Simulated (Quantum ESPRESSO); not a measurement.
```
Co O
1.0
    -0.01583   -2.11431    2.11983
    -0.00092    2.13330    2.13882
    -4.26285   -0.01491    0.01674
Co O
2 2
Direct
  0.49916 0.51456 0.46511
  0.98022 0.95240 0.03434
  0.49745 0.53293 0.01406
  0.02317 0.00011 0.48648
```

Space group P1; not relaxed (largest force 1.8 eV/Å); computed pressure about 8 GPa in this cell; spin-polarised.

All numbers below come from Quantum ESPRESSO 7.5, Kohn-Sham DFT of a periodic cell, PBE, SSSP 1.3 efficiency PBE.

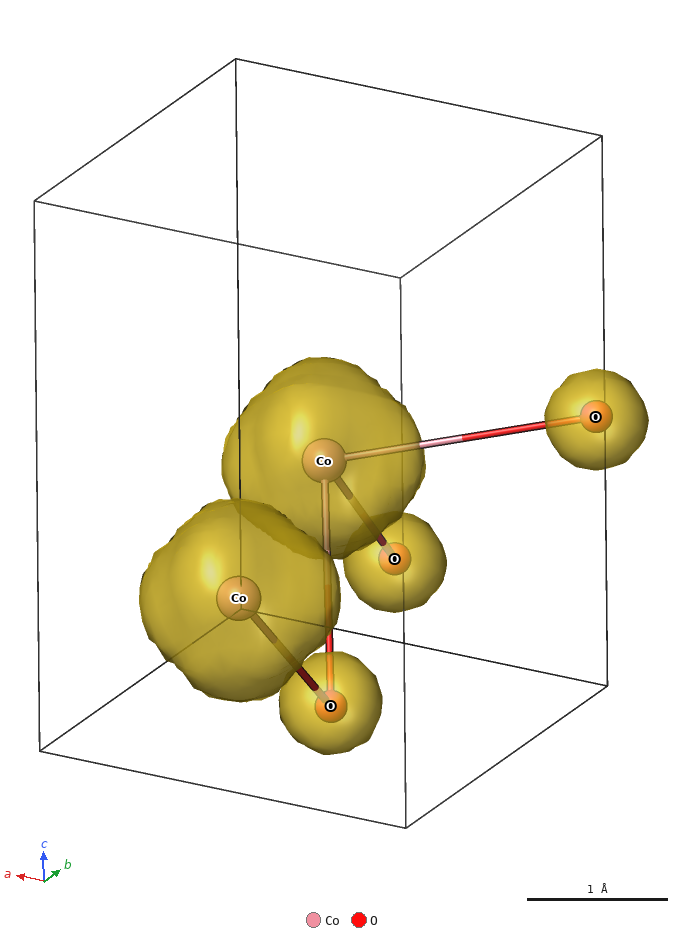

CoO. Isosurface of the magnetisation density (up minus down) at +0.4 e/Å³ (yellow), seen at an oblique angle. Sticks mark near contacts.

The density is the valence pseudo-density of a pseudopotential calculation; it isn't the true density close to the nuclei.

Question: Which atoms carry the moments, and with what signs?

Answer: The largest spin moments sit on Co: +2.4 μB (×2) in one cell of 4 atoms, with smaller moments on other sites: O (up to +0.35 μB): parallel main moments (a ferromagnetic arrangement) in this solution. The cell of the calculation (4 atoms) carries 6.0 μB of net spin moment.

Time and hardware: the PBE single point behind this (4 atoms in its input) took 4.7 min (wall time) on one thread of AMD EPYC 9R45 (Zen 5). The host was shared with other jobs, which can slow a run.
